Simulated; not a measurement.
```yaml
crystal:
  lattice:
    - [-4.58382, 7.53576, 0.00000]
    - [-4.58382, -7.53576, 0.00000]
    - [4.58382, 0.00000, 7.75781]
  atoms:
    - { symbol: Eu, position: [0.64652, 0.39652, 0.04304] }
    - { symbol: Eu, position: [0.39652, 0.64652, 0.54304] }
    - { symbol: Eu, position: [0.14652, 0.89652, 0.04304] }
    - { symbol: Eu, position: [0.89652, 0.14652, 0.54304] }
    - { symbol: Eu, position: [0.60348, 0.35348, 0.45696] }
    - { symbol: Eu, position: [0.35348, 0.60348, 0.95696] }
    - { symbol: Eu, position: [0.10348, 0.85348, 0.45696] }
    - { symbol: Eu, position: [0.85348, 0.10348, 0.95696] }
    - { symbol: Ga, position: [0.30170, 0.36022, 0.16193] }
    - { symbol: Ga, position: [0.05170, 0.61022, 0.66193] }
    - { symbol: Ga, position: [0.80170, 0.86022, 0.16193] }
    - { symbol: Ga, position: [0.55170, 0.11022, 0.66193] }
    - { symbol: Ga, position: [0.86022, 0.80170, 0.66193] }
    - { symbol: Ga, position: [0.61022, 0.05170, 0.16193] }
    - { symbol: Ga, position: [0.36022, 0.30170, 0.66193] }
    - { symbol: Ga, position: [0.11022, 0.55170, 0.16193] }
    - { symbol: Ga, position: [0.94830, 0.38978, 0.33807] }
    - { symbol: Ga, position: [0.69830, 0.63978, 0.83807] }
    - { symbol: Ga, position: [0.44830, 0.88978, 0.33807] }
    - { symbol: Ga, position: [0.19830, 0.13978, 0.83807] }
    - { symbol: Ga, position: [0.38978, 0.94830, 0.83807] }
    - { symbol: Ga, position: [0.13978, 0.19830, 0.33807] }
    - { symbol: Ga, position: [0.88978, 0.44830, 0.83807] }
    - { symbol: Ga, position: [0.63978, 0.69830, 0.33807] }
```

Space group Imma; no Hubbard U on the f states and no spin–orbit coupling; spin-polarised.

The calculation used an electronic-structure code, DFT PBE, scalar-relativistic, plane waves, PAW.

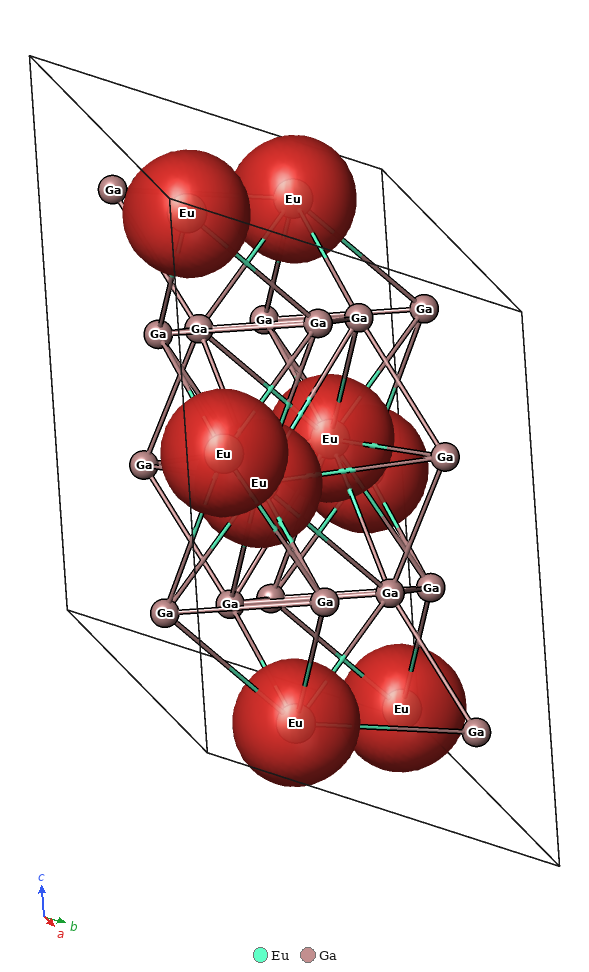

EuGa$_{2}$. Isosurfaces of the spin density at +0.1 (red) and −0.1 e/Å³ (blue), seen slightly off an axis. Sticks mark near contacts.

The density is the valence pseudo-density of a PAW calculation; it isn't the true density close to the nuclei.

Question: Where is the spin, and how is it ordered?

Answer: The largest spin moments sit on Eu: +6.8 μB (×8) in one cell of 24 atoms: parallel moments (a ferromagnetic arrangement) in this solution. The cell of the calculation (24 atoms) carries 56.3 μB of net spin moment. Only one sign reaches the isovalue.

Run time: the PBE single point behind this (24 atoms in its input) took 55 s of wall time on 8 threads of Arm Neoverse V2, with a peak memory of 5 GiB. The command was `dft run input.yaml --threads 8 --pin off --max-ram 14336MiB --backend cpu --events-out ev --progress --plain --runs-dir out`. The host was shared, so the time is rough. The program was a development build.
